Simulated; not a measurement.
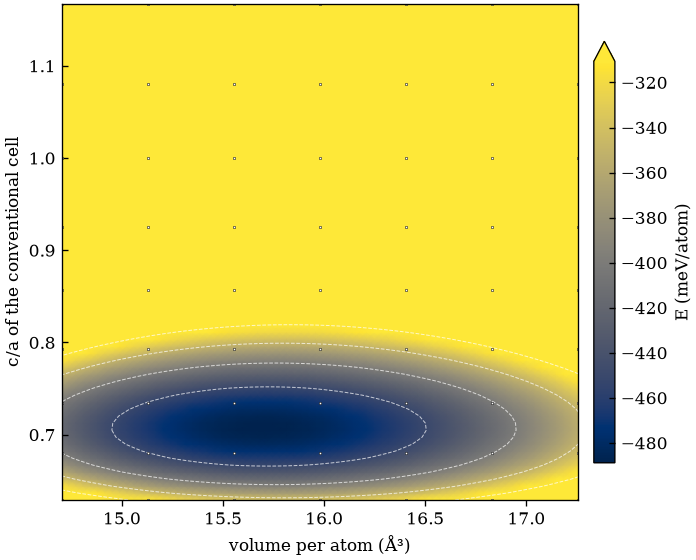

W (Fm-3m, No. 225; 1 atom in the cell). 
- The energy is mapped over volume and the cell's shape.
- The first coordinate is: volume per atom; the second: c/a of the conventional cell.
- Nothing is relaxed (symmetry fixes all fractional coordinates).
- The grid has 7 × 9 points.
- Points are written as (first, second).
- Energies: meV/atom, counted from the relaxed crystal.
- The calculation used DFT PBEsol, scalar-relativistic, plane waves, PAW. Settings: cutoff 420 eV, k-mesh 22×22×22, gaussian smearing 0.15 eV, no spin polarisation.

In the figure: a smooth colour map with a few white contour lines, dots at the grid points, one colour for all values above the top of the scale. Between grid points the surface is interpolated.

Question: Where is the minimum, and how stiff is the well along each coordinate?

Answer: The interpolated minimum is at volume per atom ≈ 15.69 Å³, c/a of the conventional cell ≈ 0.707. The curvatures there are about 0.13 eV/(Å³)² and 43 eV, with a cross term of about 0 eV/Å³ (per cell of 1 atoms). Round the minimum the two coordinates are nearly uncoupled.

PAW datasets: the set soft_1.

The run behind this took 8.4 min of wall time on one thread of Intel Xeon Platinum 8488C (Sapphire Rapids). The command was `dft run input.yaml --threads 1 --pin off --max-ram 2048MiB --backend cpu --events-out ev --progress --plain --runs-dir out`. The host was shared with other jobs. The program was a development build.
